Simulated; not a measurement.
# SrSeO3: the cost of one run

All numbers below are computed with an electronic-structure code (DFT PBE, plane waves, PAW, scalar-relativistic, no spin polarisation).

## 1. The structure to begin with

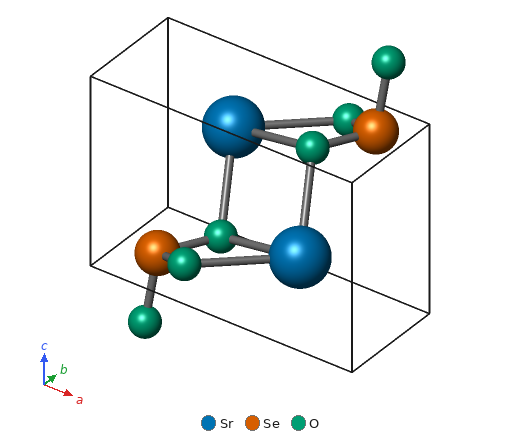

Start, viewed slightly off an axis; strontium blue, selenium orange, oxygen teal. Each atom of the cell is drawn once.

As a file:

```
CELL_PARAMETERS angstrom
6.65179 0.00000 0.00000
0.00000 5.54289 0.00000
-1.35020 0.00000 4.30349
ATOMIC_POSITIONS crystal
Sr 0.70160 0.25000 0.34730
Sr 0.29840 0.75000 0.65270
Se 0.15660 0.25000 0.06390
Se 0.84340 0.75000 0.93610
O 0.10810 0.25000 0.67350
O 0.89190 0.75000 0.32650
O 0.32870 0.48550 0.17430
O 0.67130 0.98550 0.82570
O 0.67130 0.51450 0.82570
O 0.32870 0.01450 0.17430
```

## 2. The run

Input file input.yaml:

```yaml
crystal:
  lattice:
    - [6.651788, 0.0, 0.0]
    - [0.0, 5.542887, 0.0]
    - [-1.350201, 0.0, 4.303485]
  atoms:
    - { symbol: Sr, position: [0.7016, 0.25, 0.3473] }
    - { symbol: Sr, position: [0.2984, 0.75, 0.6527] }
    - { symbol: Se, position: [0.1566, 0.25, 0.0639] }
    - { symbol: Se, position: [0.8434, 0.75, 0.9361] }
    - { symbol: O, position: [0.1081, 0.25, 0.6735] }
    - { symbol: O, position: [0.8919, 0.75, 0.3265] }
    - { symbol: O, position: [0.3287, 0.4855, 0.1743] }
    - { symbol: O, position: [0.6713, 0.9855, 0.8257] }
    - { symbol: O, position: [0.6713, 0.5145, 0.8257] }
    - { symbol: O, position: [0.3287, 0.0145, 0.1743] }
kpoints:
  mp_grid: { grid: [3, 3, 4] }
magnetization:
  spin_polarized: false
scf:
  occupations: { method: fermi_dirac, width: 0.05 }
hamiltonian:
  pseudopotentials: { kind: paw }
  xc: pbe
basis:
  ecutwfc: 420
md:
  timestep: 1.0
  n_steps: 60
  ensemble: nve
  temperature: 600.0
  initial_velocities: maxwell_boltzmann
  seed: 202889
```

Started as:

```sh
$ dft run input.yaml --threads 2 --pin off --max-ram 2560MiB --backend cpu --events-out ev --progress --plain --runs-dir out
```

What time and memory should one allow on 2 threads of Arm Neoverse N1, shared host?

About 9.4 min, with a peak of 0.68 GiB.
